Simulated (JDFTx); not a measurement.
**A series of single points on TiGa**

System: TiGa (2 atoms in the cell).
Method: Kohn-Sham DFT of a periodic cell, PBE, PseudoDojo-SR-PBE-0.5-standard, no spin polarisation (JDFTx 1.7.0 (patched build)).

The 7 runs differ only in the geometry, by an even scaling of the cell at fixed fractional positions. The structure derives from a Materials Project entry.

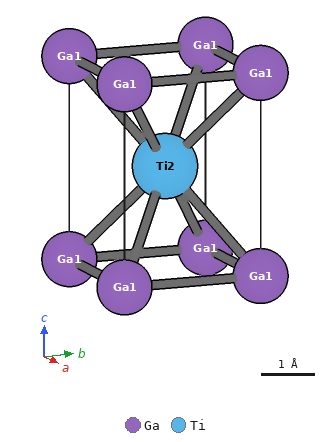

Figure 1. The structure of run 4 (ball-and-stick view of the cell of the calculation, seen slightly off an axis; atoms are numbered from 1 in the order of the input).

### Input of run 4
```
lattice \
    5.2836001494     0.0000000000     0.0000000000 \
    0.0000000000     5.2836001494     0.0000000000 \
    0.0000000000     0.0000000000     7.4698757591
coords-type Lattice
ion Ga     0.0000000000     0.0000000000     0.0000000000 1
ion Ti     0.5000000000     0.5000000000     0.5000000000 1

ion-species pseudo/Ga.upf
ion-species pseudo/Ti.upf
elec-cutoff 42 336
elec-ex-corr gga-PBE
kpoint-folding 9 9 7
elec-smearing Fermi 0.0018374661
elec-n-bands 19
electronic-SCF nIterations 100 energyDiffThreshold 1e-09
electronic-minimize nIterations 30 energyDiffThreshold 1e-7
forces-output-coords Cartesian

dump-name run.$VAR
dump End Ecomponents EigStats BandEigs Kpoints Forces Stress ElecDensity Dtot KEdensity
```

Command:
```bash
jdftx -c 1 -i TiGa.in -o TiGa.out
```

Lattice vectors (Å) and fractional positions of run 4:
```
   2.795961    0.000000    0.000000
   0.000000    2.795961    0.000000
   0.000000    0.000000    3.952888
Ga  0.000000  0.000000  0.000000
Ti  0.500000  0.500000  0.500000
```

Run 6 differs from it as follows:
```diff
-    5.2836001494     0.0000000000     0.0000000000 \
-    0.0000000000     5.2836001494     0.0000000000 \
-    0.0000000000     0.0000000000     7.4698757591
+    5.3531291774     0.0000000000     0.0000000000 \
+    0.0000000000     5.3531291774     0.0000000000 \
+    0.0000000000     0.0000000000     7.5681748707
```

### Results, with one run withheld

| run | volume per atom (Å³) | free energy per atom, from the lowest run given (meV) | pressure (GPa) |
| --- | --- | --- | --- |
| 1 | 14.524 | 41.64 | 11.51 |
| 2 | 14.833 | 22.68 | 8.18 |
| 3 | 15.142 | 9.81 | 5.18 |
| 4 | 15.451 | 2.43 | 2.48 |
| 5 | 15.760 | 0.00 | 0.05 |
| 6 | 16.069 | ? | ? |
| 7 | 16.378 | 8.06 | −4.11 |

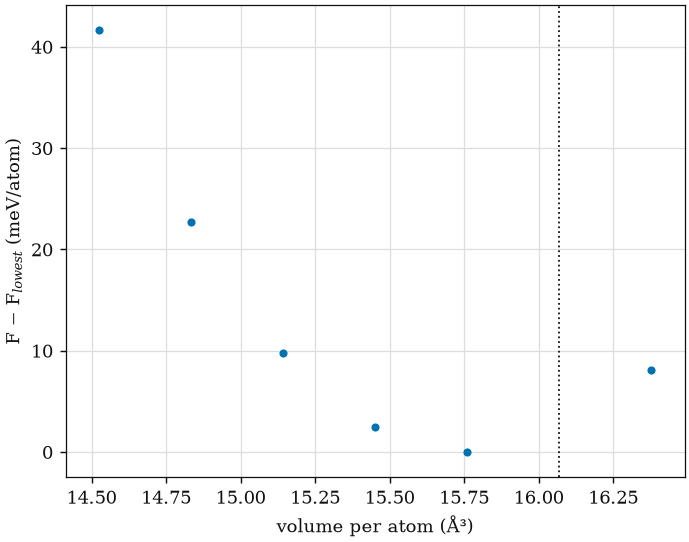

Figure 2. Free energy per atom of the runs given; the dotted line marks run 6.

Estimate the energy of run 6 from the others.

A cubic polynomial in V^(−2/3) (the Birch–Murnaghan form), fitted to the 6 runs given, misses them by under 0.01 meV per atom. With x = V^(−2/3) − 0.16206 Å⁻², it reads F = 4.7474 + 3134.9 x + 5.1851e+05 x² + 4.6561e+05 x³ (meV per atom). At run 6 it gives 2.02 meV per atom, and the run itself gives 2.03. The slope of the fit gives a pressure −dF/dV of −2.13 GPa there, and the run prints −2.14 GPa. The fit has its minimum at 15.769 Å³ per atom, where V d²F/dV² gives 117 GPa. Cell shape and fractional positions are held, so this is the stiffness under even scaling; the relaxed bulk modulus wasn't computed.

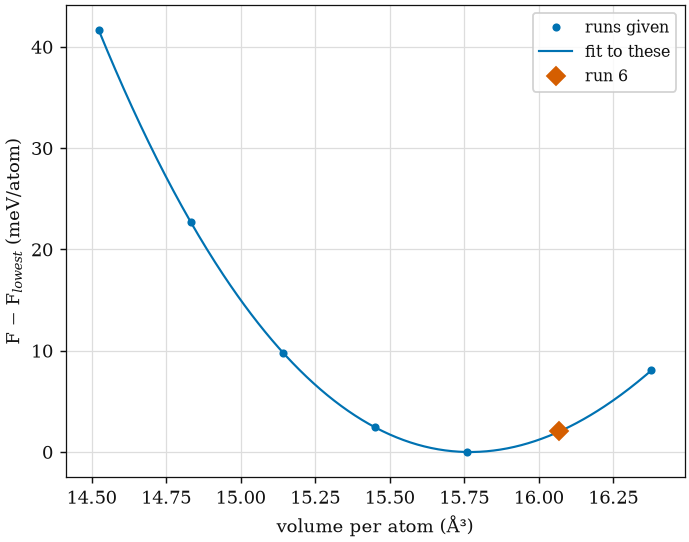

Figure 3. The fit and the withheld run.

### Some lines of the output (run 6)
```
[...]
unit cell volume = 216.874
     Etot =     -125.4686355569704403
        F =     -125.4690618666171389
	HOMO-LUMO gap: +0.000894
	Optical gap  : +0.011312 at state 27 ( [ +0.111111 +0.222222 +0.428571 ] spin 0 )
```

Time and hardware: 7 timed runs behind this (PBE equation of state; inputs of 2 atoms) took 93 s to 1.8 min of wall time each (median 1.7 min), on one thread of Arm Neoverse V1. The hosts were shared with other jobs, which can slow a run.
